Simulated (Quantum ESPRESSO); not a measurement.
# Run report: ZrS$_{2}$, single-point calculation (part 2 of 3)

ZrS$_{2}$ (3 atoms in the cell); Kohn-Sham DFT of a periodic cell, r2SCAN, SG15 PBE 1.2, no spin polarisation (Quantum ESPRESSO 7.5); cutoff 897.98 eV, 7×7×4 k-mesh, fermi-dirac of 0.05 eV. The structure derives from a Materials Project entry. The volume is scaled by 0.96.

Geometry of the input (Å; fractional positions):
```
3.6415  0.0000  0.0000
-1.8207  3.1536  0.0000
0.0000  0.0000  5.9594
Zr 0.0000  0.0000  0.0000
S  0.3333  0.6667  0.2379
S  0.6667  0.3333  0.7621
```

## Log, continued
```
   -44.1279 -21.3407 -21.2107 -21.1809  -5.6089  -5.3194   2.9063   3.4489
     3.9262   4.2121   4.8524   5.6958   8.9339  10.0632  10.7717  11.9510
    13.3543  15.3948  16.0358

          k = 0.1429 0.4124 0.1528 (  4186 PWs)   bands (ev):

   -44.1279 -21.3407 -21.2108 -21.1809  -5.6479  -5.2708   2.7659   3.1408
     4.0896   4.3934   4.9850   5.9251   8.7944  10.1156  10.7449  11.9162
    12.9434  15.1489  15.5194

          k = 0.1429 0.4124-0.3055 (  4186 PWs)   bands (ev):

   -44.1279 -21.3407 -21.2109 -21.1809  -5.5973  -5.3265   2.7013   3.1053
     4.1135   4.6830   4.9521   5.8049   8.8370   9.9381  10.7182  12.1132
    12.8272  14.8782  15.6920

          k = 0.1429 0.4124-0.1528 (  4186 PWs)   bands (ev):

   -44.1279 -21.3407 -21.2108 -21.1809  -5.5284  -5.4051   2.8303   3.3350
     4.0478   4.5037   4.8270   5.5542   8.9954   9.8785  10.7476  12.1360
    13.2718  14.8280  16.4764

          k = 0.1429 0.5774 0.0000 (  4175 PWs)   bands (ev):

   -44.1241 -21.3828 -21.2016 -21.1969  -5.5522  -5.1628   2.4024   3.4905
     4.3201   4.4379   4.7193   5.1312   8.8495  10.4582  10.6195  12.4723
    13.1529  15.2604  15.4713

          k = 0.1429 0.5774 0.1528 (  4196 PWs)   bands (ev):

   -44.1241 -21.3828 -21.2015 -21.1970  -5.5846  -5.1247   2.3657   3.3589
     4.2413   4.4120   4.8789   5.4166   8.7350  10.4658  10.6079  12.3666
    13.3968  14.5235  15.6544

          k = 0.1429 0.5774-0.3055 (  4178 PWs)   bands (ev):

   -44.1241 -21.3827 -21.2015 -21.1971  -5.6123  -5.0911   2.3224   3.2701
     4.1870   4.3836   5.0229   5.6713   8.6124  10.4781  10.5896  12.2964
    13.8639  13.9122  15.1612

          k = 0.1429 0.5774-0.1528 (  4196 PWs)   bands (ev):

   -44.1241 -21.3828 -21.2015 -21.1970  -5.5846  -5.1247   2.3657   3.3589
     4.2413   4.4120   4.8789   5.4166   8.7350  10.4658  10.6079  12.3666
    13.3968  14.5235  15.6546

          k = 0.1429-0.4124 0.0000 (  4194 PWs)   bands (ev):

   -44.1279 -21.3407 -21.2107 -21.1809  -5.6089  -5.3194   2.9063   3.4489
     3.9262   4.2121   4.8524   5.6958   8.9339  10.0632  10.7717  11.9510
    13.3543  15.3948  16.0358

          k = 0.1429-0.4124 0.1528 (  4186 PWs)   bands (ev):

   -44.1279 -21.3407 -21.2108 -21.1809  -5.5284  -5.4051   2.8303   3.3350
     4.0478   4.5037   4.8270   5.5542   8.9954   9.8785  10.7476  12.1360
    13.2718  14.8280  16.4763

          k = 0.1429-0.4124-0.3055 (  4186 PWs)   bands (ev):

   -44.1279 -21.3407 -21.2109 -21.1809  -5.5973  -5.3265   2.7013   3.1053
     4.1135   4.6830   4.9521   5.8049   8.8370   9.9381  10.7182  12.1132
    12.8272  14.8782  15.6920

          k = 0.1429-0.4124-0.1528 (  4186 PWs)   bands (ev):

   -44.1279 -21.3407 -21.2108 -21.1809  -5.6479  -5.2708   2.7659   3.1408
     4.0896   4.3934   4.9850   5.9251   8.7944  10.1156  10.7449  11.9162
    12.9434  15.1490  15.5194

          k = 0.1429-0.2474 0.0000 (  4179 PWs)   bands (ev):

   -44.1362 -21.2432 -21.2371 -21.1401  -6.0710  -5.2685   3.0369   3.4166
     3.8260   4.5392   5.3071   6.4530   9.0858   9.4564  10.4226  11.8106
    12.4558  15.5473  15.9945

          k = 0.1429-0.2474 0.1528 (  4169 PWs)   bands (ev):

   -44.1362 -21.2432 -21.2373 -21.1401  -5.9954  -5.3613   2.9473   3.5916
     3.8140   4.6425   5.3012   6.2835   9.1430   9.3492  10.5763  11.8978
    12.1155  15.9046  15.9712

          k = 0.1429-0.2474-0.3055 (  4176 PWs)   bands (ev):

   -44.1362 -21.2432 -21.2375 -21.1401  -5.8884  -5.4853   2.9205   3.5483
     3.9514   4.8396   5.2552   6.0602   9.2343   9.2369  10.7356  11.8007
    11.9786  15.9893  16.2736

          k = 0.1429-0.2474-0.1528 (  4169 PWs)   bands (ev):

   -44.1362 -21.2432 -21.2373 -21.1401  -5.9954  -5.3613   2.9473   3.5916
     3.8140   4.6425   5.3012   6.2835   9.1430   9.3492  10.5763  11.8978
    12.1155  15.9046  15.9713

          k = 0.1429-0.0825 0.0000 (  4151 PWs)   bands (ev):

   -44.1429 -21.2583 -21.1583 -21.1121  -6.4534  -5.1684   2.5170   3.5305
     3.8420   5.4621   6.1428   6.7245   8.7876   9.3056   9.8515  11.8767
    12.2565  14.2345  14.6748

          k = 0.1429-0.0825 0.1528 (  4179 PWs)   bands (ev):

   -44.1429 -21.2585 -21.1583 -21.1121  -6.3700  -5.2905   2.7605   3.5701
     3.8297   5.3677   6.1724   6.2839   8.7579   9.2949  10.1786  11.8927
    12.1901  14.3872  15.2365

          k = 0.1429-0.0825-0.3055 (  4186 PWs)   bands (ev):

   -44.1429 -21.2587 -21.1583 -21.1121  -6.2536  -5.4495   3.2104   3.4517
     3.8618   5.4222   5.7087   6.0761   8.7309   9.2977  10.3616  11.8198
    12.4480  14.7747  15.7412

          k = 0.1429-0.0825-0.1528 (  4179 PWs)   bands (ev):

   -44.1429 -21.2585 -21.1583 -21.1121  -6.3619  -5.3036   2.8385   3.4947
     3.8747   5.4457   6.0465   6.2330   8.7452   9.3090  10.0812  11.7829
    12.5176  14.7124  14.8568

          k = 0.2857 0.1650 0.0000 (  4173 PWs)   bands (ev):

   -44.1337 -21.2884 -21.2270 -21.1395  -5.9337  -5.2868   3.0473   3.5478
     3.8176   4.0527   5.5940   6.1300   8.5284  10.0725  10.4236  12.3948
    12.5117  15.0537  16.1079

          k = 0.2857 0.1650 0.1528 (  4182 PWs)   bands (ev):

   -44.1336 -21.2884 -21.2271 -21.1395  -5.8267  -5.4139   3.0589   3.4588
     4.0739   4.1792   5.5398   5.8257   8.5062  10.1091  10.3670  12.4352
    12.6143  14.7434  16.5814

          k = 0.2857 0.1650-0.3055 (  4160 PWs)   bands (ev):

   -44.1336 -21.2883 -21.2273 -21.1394  -5.7984  -5.4389   2.7925   3.4235
     4.0117   4.5056   5.6494   5.9979   8.4212  10.1343  10.5920  11.9695
    12.3583  14.6082  15.6695

          k = 0.2857 0.1650-0.1528 (  4182 PWs)   bands (ev):

   -44.1336 -21.2884 -21.2271 -21.1395  -5.9158  -5.3012   2.7430   3.5243
     3.9932   4.1358   5.7020   6.3624   8.4198  10.0959  10.6990  11.8723
    12.2652  14.6960  15.4304

          k = 0.2857 0.3299 0.0000 (  4194 PWs)   bands (ev):

   -44.1279 -21.3407 -21.2107 -21.1809  -5.6089  -5.3194   2.9063   3.4489
     3.9262   4.2121   4.8524   5.6958   8.9339  10.0632  10.7717  11.9510
    13.3543  15.3948  16.0361

          k = 0.2857 0.3299 0.1528 (  4186 PWs)   bands (ev):

   -44.1279 -21.3407 -21.2108 -21.1809  -5.5284  -5.4051   2.8303   3.3350
     4.0478   4.5037   4.8270   5.5542   8.9954   9.8785  10.7476  12.1360
    13.2718  14.8280  16.4764

          k = 0.2857 0.3299-0.3055 (  4186 PWs)   bands (ev):

   -44.1279 -21.3407 -21.2109 -21.1809  -5.5973  -5.3265   2.7013   3.1053
     4.1135   4.6830   4.9521   5.8049   8.8370   9.9381  10.7182  12.1132
    12.8272  14.8782  15.6920

          k = 0.2857 0.3299-0.1528 (  4186 PWs)   bands (ev):

   -44.1279 -21.3407 -21.2108 -21.1809  -5.6479  -5.2708   2.7659   3.1408
     4.0896   4.3934   4.9850   5.9251   8.7944  10.1156  10.7449  11.9162
    12.9434  15.1489  15.5193

          k = 0.2857 0.4949 0.0000 (  4213 PWs)   bands (ev):

   -44.1232 -21.3403 -21.2604 -21.1943  -5.3629  -5.3047   2.8863   3.3193
     3.6532   4.5073   4.5536   5.3267   9.3426  10.3098  10.5044  12.0501
    12.8596  15.2648  16.7916

          k = 0.2857 0.4949 0.1528 (  4193 PWs)   bands (ev):

   -44.1232 -21.3402 -21.2604 -21.1943  -5.3938  -5.2747   2.8773   3.1929
     3.7433   4.5176   4.7322   5.2452   9.3618  10.0677  10.5430  12.1896
    13.0857  15.3288  16.2140

          k = 0.2857 0.4949-0.3055 (  4192 PWs)   bands (ev):

   -44.1232 -21.3402 -21.2604 -21.1944  -5.4137  -5.2556   2.8712   3.0857
     3.8719   4.4674   4.8820   5.1975   9.3796   9.8920  10.5286  12.3468
    13.2980  15.3751  15.7662

          k = 0.2857 0.4949-0.1528 (  4193 PWs)   bands (ev):

   -44.1232 -21.3402 -21.2604 -21.1943  -5.3938  -5.2747   2.8773   3.1929
     3.7433   4.5176   4.7322   5.2452   9.3618  10.0677  10.5430  12.1896
    13.0857  15.3288  16.2140

          k = 0.2857 0.6598 0.0000 (  4213 PWs)   bands (ev):

   -44.1232 -21.3403 -21.2604 -21.1943  -5.3629  -5.3047   2.8863   3.3193
     3.6532   4.5073   4.5536   5.3267   9.3426  10.3098  10.5044  12.0501
    12.8596  15.2648  16.7915

          k = 0.2857 0.6598 0.1528 (  4193 PWs)   bands (ev):

   -44.1232 -21.3402 -21.2604 -21.1943  -5.3938  -5.2747   2.8773   3.1929
     3.7433   4.5176   4.7322   5.2452   9.3618  10.0677  10.5430  12.1896
    13.0857  15.3289  16.2141

          k = 0.2857 0.6598-0.3055 (  4192 PWs)   bands (ev):

   -44.1232 -21.3402 -21.2604 -21.1944  -5.4137  -5.2556   2.8712   3.0857
     3.8719   4.4674   4.8820   5.1975   9.3796   9.8920  10.5286  12.3468
    13.2980  15.3751  15.7663

          k = 0.2857 0.6598-0.1528 (  4193 PWs)   bands (ev):

   -44.1232 -21.3402 -21.2604 -21.1943  -5.3938  -5.2747   2.8773   3.1929
     3.7433   4.5176   4.7322   5.2452   9.3618  10.0677  10.5430  12.1896
    13.0857  15.3288  16.2140

          k = 0.2857-0.3299 0.0000 (  4194 PWs)   bands (ev):

   -44.1279 -21.3407 -21.2107 -21.1809  -5.6089  -5.3194   2.9063   3.4489
     3.9262   4.2121   4.8524   5.6958   8.9339  10.0632  10.7717  11.9510
    13.3543  15.3948  16.0358

          k = 0.2857-0.3299 0.1528 (  4186 PWs)   bands (ev):

   -44.1279 -21.3407 -21.2108 -21.1809  -5.6479  -5.2708   2.7659   3.1408
     4.0896   4.3933   4.9850   5.9251   8.7944  10.1156  10.7449  11.9162
    12.9434  15.1490  15.5193

          k = 0.2857-0.3299-0.3055 (  4186 PWs)   bands (ev):

   -44.1279 -21.3407 -21.2109 -21.1809  -5.5973  -5.3265   2.7013   3.1053
     4.1135   4.6830   4.9521   5.8049   8.8370   9.9381  10.7182  12.1132
    12.8272  14.8782  15.6920

          k = 0.2857-0.3299-0.1528 (  4186 PWs)   bands (ev):

   -44.1279 -21.3407 -21.2108 -21.1809  -5.5284  -5.4051   2.8303   3.3350
     4.0478   4.5037   4.8270   5.5542   8.9954   9.8785  10.7476  12.1360
    13.2718  14.8280  16.4763

          k = 0.2857-0.1650 0.0000 (  4173 PWs)   bands (ev):

   -44.1337 -21.2884 -21.2270 -21.1395  -5.9337  -5.2868   3.0473   3.5478
     3.8176   4.0527   5.5940   6.1300   8.5284  10.0725  10.4236  12.3948
    12.5117  15.0537  16.1080

          k = 0.2857-0.1650 0.1528 (  4182 PWs)   bands (ev):

   -44.1336 -21.2884 -21.2271 -21.1395  -5.9158  -5.3012   2.7430   3.5243
     3.9932   4.1358   5.7020   6.3624   8.4198  10.0959  10.6990  11.8723
    12.2652  14.6960  15.4303

          k = 0.2857-0.1650-0.3055 (  4160 PWs)   bands (ev):

   -44.1336 -21.2883 -21.2273 -21.1394  -5.7984  -5.4389   2.7925   3.4235
     4.0117   4.5056   5.6494   5.9979   8.4212  10.1343  10.5920  11.9695
    12.3583  14.6082  15.6695

          k = 0.2857-0.1650-0.1528 (  4182 PWs)   bands (ev):

   -44.1336 -21.2884 -21.2271 -21.1395  -5.8267  -5.4139   3.0589   3.4588
     4.0739   4.1792   5.5398   5.8257   8.5062  10.1091  10.3670  12.4352
    12.6143  14.7434  16.5814

          k = 0.2857 0.0000 0.0000 (  4179 PWs)   bands (ev):

   -44.1362 -21.2432 -21.2371 -21.1401  -6.0710  -5.2685   3.0369   3.4166
     3.8260   4.5392   5.3071   6.4530   9.0858   9.4564  10.4226  11.8106
    12.4558  15.5473  15.9945

          k = 0.2857 0.0000 0.1528 (  4169 PWs)   bands (ev):

   -44.1362 -21.2432 -21.2373 -21.1401  -5.9954  -5.3613   2.9473   3.5916
     3.8140   4.6425   5.3012   6.2835   9.1430   9.3492  10.5763  11.8978
    12.1155  15.9047  15.9713

          k = 0.2857 0.0000-0.3055 (  4176 PWs)   bands (ev):

   -44.1362 -21.2432 -21.2375 -21.1401  -5.8884  -5.4853   2.9205   3.5483
     3.9514   4.8396   5.2552   6.0602   9.2343   9.2369  10.7356  11.8007
    11.9786  15.9893  16.2736

          k = 0.2857 0.0000-0.1528 (  4169 PWs)   bands (ev):

   -44.1362 -21.2432 -21.2373 -21.1401  -5.9954  -5.3613   2.9473   3.5916
     3.8140   4.6425   5.3012   6.2835   9.1430   9.3492  10.5763  11.8978
    12.1155  15.9047  15.9715

          k = 0.4286 0.2474 0.0000 (  4188 PWs)   bands (ev):

   -44.1262 -21.3884 -21.2032 -21.1613  -5.6579  -5.1728   2.3356   3.8102
     4.0794   4.1997   5.1327   5.4687   8.3005  10.4791  10.8226  13.0073
    13.1590  14.4886  15.3883

          k = 0.4286 0.2474 0.1528 (  4187 PWs)   bands (ev):

   -44.1262 -21.3884 -21.2033 -21.1613  -5.6532  -5.1778   2.3067   3.6516
     4.0379   4.4154   5.2013   5.5315   8.2591  10.4984  10.7780  12.8519
    13.4202  14.0113  15.3515

          k = 0.4286 0.2474-0.3055 (  4182 PWs)   bands (ev):

   -44.1262 -21.3883 -21.2034 -21.1613  -5.7153  -5.0964   2.2008   3.3414
     3.9659   4.5061   5.6610   5.8476   8.1291  10.4890  10.7740  12.5989
    13.2532  13.6207  14.7937

          k = 0.4286 0.2474-0.1528 (  4187 PWs)   bands (ev):

   -44.1262 -21.3884 -21.2033 -21.1613  -5.7189  -5.0927   2.2348   3.3745
     4.0018   4.4279   5.6030   5.7415   8.1940  10.4687  10.8158  12.7362
    13.0997  13.7817  14.8254

          k = 0.4286 0.4124 0.0000 (  4175 PWs)   bands (ev):

   -44.1241 -21.3828 -21.2016 -21.1969  -5.5522  -5.1628   2.4024   3.4905
     4.3201   4.4379   4.7193   5.1312   8.8495  10.4582  10.6195  12.4723
    13.1529  15.2604  15.4713

          k = 0.4286 0.4124 0.1528 (  4196 PWs)   bands (ev):

   -44.1241 -21.3828 -21.2015 -21.1970  -5.5846  -5.1247   2.3657   3.3589
     4.2413   4.4120   4.8789   5.4166   8.7350  10.4658  10.6079  12.3666
    13.3968  14.5235  15.6547

          k = 0.4286 0.4124-0.3055 (  4178 PWs)   bands (ev):

   -44.1241 -21.3827 -21.2015 -21.1971  -5.6123  -5.0911   2.3224   3.2701
     4.1870   4.3836   5.0229   5.6713   8.6124  10.4781  10.5896  12.2964
    13.8639  13.9122  15.1612

          k = 0.4286 0.4124-0.1528 (  4196 PWs)   bands (ev):

   -44.1241 -21.3828 -21.2015 -21.1970  -5.5846  -5.1247   2.3657   3.3589
     4.2413   4.4120   4.8789   5.4166   8.7350  10.4658  10.6079  12.3666
    13.3968  14.5235  15.6545

          k = 0.4286 0.5774 0.0000 (  4213 PWs)   bands (ev):

   -44.1232 -21.3403 -21.2604 -21.1943  -5.3629  -5.3047   2.8863   3.3193
     3.6532   4.5073   4.5536   5.3267   9.3426  10.3098  10.5044  12.0501
    12.8596  15.2648  16.7915

          k = 0.4286 0.5774 0.1528 (  4193 PWs)   bands (ev):

   -44.1232 -21.3402 -21.2604 -21.1943  -5.3938  -5.2747   2.8773   3.1929
     3.7433   4.5176   4.7322   5.2452   9.3618  10.0677  10.5430  12.1896
    13.0857  15.3288  16.2140

          k = 0.4286 0.5774-0.3055 (  4192 PWs)   bands (ev):

   -44.1232 -21.3402 -21.2604 -21.1944  -5.4137  -5.2556   2.8712   3.0857
     3.8719   4.4674   4.8820   5.1975   9.3796   9.8920  10.5286  12.3468
    13.2980  15.3751  15.7662

          k = 0.4286 0.5774-0.1528 (  4193 PWs)   bands (ev):

   -44.1232 -21.3402 -21.2604 -21.1943  -5.3938  -5.2747   2.8773   3.1929
     3.7433   4.5176   4.7322   5.2452   9.3618  10.0677  10.5430  12.1896
    13.0857  15.3288  16.2140

          k = 0.4286 0.7423 0.0000 (  4175 PWs)   bands (ev):

   -44.1241 -21.3828 -21.2016 -21.1969  -5.5522  -5.1628   2.4024   3.4905
     4.3201   4.4379   4.7193   5.1312   8.8495  10.4582  10.6195  12.4723
    13.1529  15.2604  15.4712

          k = 0.4286 0.7423 0.1528 (  4196 PWs)   bands (ev):

   -44.1241 -21.3828 -21.2015 -21.1970  -5.5846  -5.1247   2.3657   3.3589
     4.2413   4.4120   4.8789   5.4166   8.7350  10.4658  10.6079  12.3666
    13.3968  14.5235  15.6545

          k = 0.4286 0.7423-0.3055 (  4178 PWs)   bands (ev):

   -44.1241 -21.3827 -21.2015 -21.1971  -5.6123  -5.0911   2.3224   3.2701
     4.1870   4.3836   5.0229   5.6713   8.6124  10.4781  10.5896  12.2964
    13.8639  13.9122  15.1613

          k = 0.4286 0.7423-0.1528 (  4196 PWs)   bands (ev):

   -44.1241 -21.3828 -21.2015 -21.1970  -5.5846  -5.1247   2.3657   3.3589
     4.2413   4.4120   4.8789   5.4166   8.7350  10.4658  10.6079  12.3666
    13.3968  14.5235  15.6545

          k = 0.4286-0.2474 0.0000 (  4188 PWs)   bands (ev):

   -44.1262 -21.3884 -21.2032 -21.1613  -5.6579  -5.1728   2.3356   3.8102
     4.0794   4.1997   5.1327   5.4687   8.3005  10.4791  10.8226  13.0073
    13.1590  14.4886  15.3883

          k = 0.4286-0.2474 0.1528 (  4187 PWs)   bands (ev):

   -44.1262 -21.3884 -21.2033 -21.1613  -5.7189  -5.0927   2.2348   3.3745
     4.0018   4.4279   5.6030   5.7415   8.1940  10.4687  10.8158  12.7362
    13.0997  13.7817  14.8254

          k = 0.4286-0.2474-0.3055 (  4182 PWs)   bands (ev):

   -44.1262 -21.3883 -21.2034 -21.1613  -5.7153  -5.0964   2.2008   3.3414
     3.9659   4.5061   5.6610   5.8476   8.1291  10.4890  10.7740  12.5989
    13.2532  13.6207  14.7937

          k = 0.4286-0.2474-0.1528 (  4187 PWs)   bands (ev):

   -44.1262 -21.3884 -21.2033 -21.1613  -5.6532  -5.1778   2.3067   3.6516
     4.0379   4.4154   5.2013   5.5315   8.2591  10.4984  10.7780  12.8519
    13.4202  14.0113  15.3515

          k = 0.4286-0.0825 0.0000 (  4194 PWs)   bands (ev):

   -44.1279 -21.3407 -21.2107 -21.1809  -5.6089  -5.3194   2.9063   3.4489
     3.9262   4.2121   4.8524   5.6958   8.9339  10.0632  10.7717  11.9510
    13.3543  15.3948  16.0361

          k = 0.4286-0.0825 0.1528 (  4186 PWs)   bands (ev):

   -44.1279 -21.3407 -21.2108 -21.1809  -5.6479  -5.2708   2.7659   3.1408
     4.0896   4.3934   4.9850   5.9251   8.7944  10.1156  10.7449  11.9162
    12.9434  15.1489  15.5193

          k = 0.4286-0.0825-0.3055 (  4186 PWs)   bands (ev):

   -44.1279 -21.3407 -21.2109 -21.1809  -5.5973  -5.3265   2.7013   3.1053
     4.1135   4.6830   4.9521   5.8049   8.8370   9.9381  10.7182  12.1132
    12.8272  14.8782  15.6920

          k = 0.4286-0.0825-0.1528 (  4186 PWs)   bands (ev):

   -44.1279 -21.3407 -21.2108 -21.1809  -5.5284  -5.4051   2.8303   3.3350
     4.0478   4.5037   4.8270   5.5542   8.9954   9.8785  10.7476  12.1360
    13.2718  14.8280  16.4764

          k = 0.4286 0.0825 0.0000 (  4194 PWs)   bands (ev):

   -44.1279 -21.3407 -21.2107 -21.1809  -5.6089  -5.3194   2.9063   3.4489
     3.9262   4.2121   4.8524   5.6958   8.9339  10.0632  10.7717  11.9510
    13.3543  15.3948  16.0357

          k = 0.4286 0.0825 0.1528 (  4186 PWs)   bands (ev):

   -44.1279 -21.3407 -21.2108 -21.1809  -5.5284  -5.4051   2.8303   3.3350
     4.0478   4.5037   4.8270   5.5542   8.9954   9.8785  10.7476  12.1360
    13.2718  14.8280  16.4764

          k = 0.4286 0.0825-0.3055 (  4186 PWs)   bands (ev):

   -44.1279 -21.3407 -21.2109 -21.1809  -5.5973  -5.3265   2.7013   3.1053
     4.1135   4.6830   4.9521   5.8049   8.8370   9.9381  10.7182  12.1132
    12.8272  14.8782  15.6920

          k = 0.4286 0.0825-0.1528 (  4186 PWs)   bands (ev):

   -44.1279 -21.3407 -21.2108 -21.1809  -5.6479  -5.2708   2.7659   3.1408
     4.0896   4.3934   4.9850   5.9251   8.7944  10.1156  10.7449  11.9162
    12.9434  15.1489  15.5193

     the Fermi energy is     7.4223 ev

!    total energy              =    -136.20975478 Ry
     estimated scf accuracy    <          3.2E-09 Ry
     smearing contrib. (-TS)   =      -0.00000001 Ry
     internal energy E=F+TS    =    -136.20975478 Ry

     The total energy is F=E-TS. E is the sum of the following terms:
     one-electron contribution =     -56.15424590 Ry
     hartree contribution      =      35.45321590 Ry
     xc contribution           =     -21.01451775 Ry
     ewald contribution        =     -94.49420702 Ry

     convergence has been achieved in  10 iterations

     Computing stress (Cartesian axis) and pressure

          total   stress  (Ry/bohr**3)                   (kbar)     P=       41.14
   0.00029691   0.00000000  -0.00000000           43.68        0.00       -0.00
   0.00000000   0.00029692   0.00000000            0.00       43.68        0.00
  -0.00000000   0.00000000   0.00024521           -0.00        0.00       36.07

=------------------------------------------------------------------------------=
   JOB DONE.
=------------------------------------------------------------------------------=
```

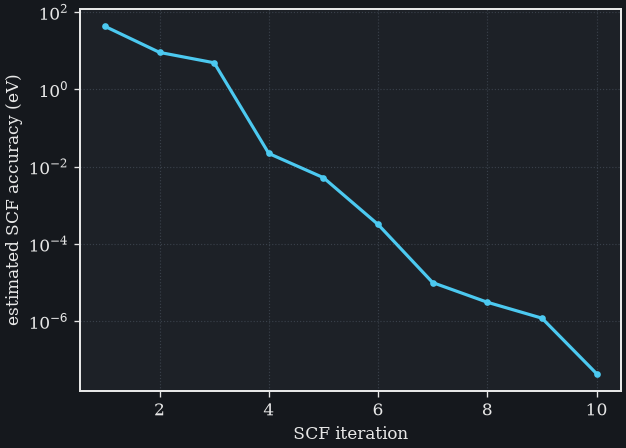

*Convergence of the self-consistent field: estimated SCF accuracy against the iteration.*

The field takes 10 iterations in all.

The run was set up as follows.

Cost: the r2SCAN single point behind this (3 atoms in its input) took 3.2 min of wall time on 2 MPI ranks of Intel Xeon 6975P-C (Granite Rapids). Command: `OMP_NUM_THREADS=1 mpirun -n 2 pw.x -nk 2 -in pw.in > pw.out`. The host was shared, so the time is rough.
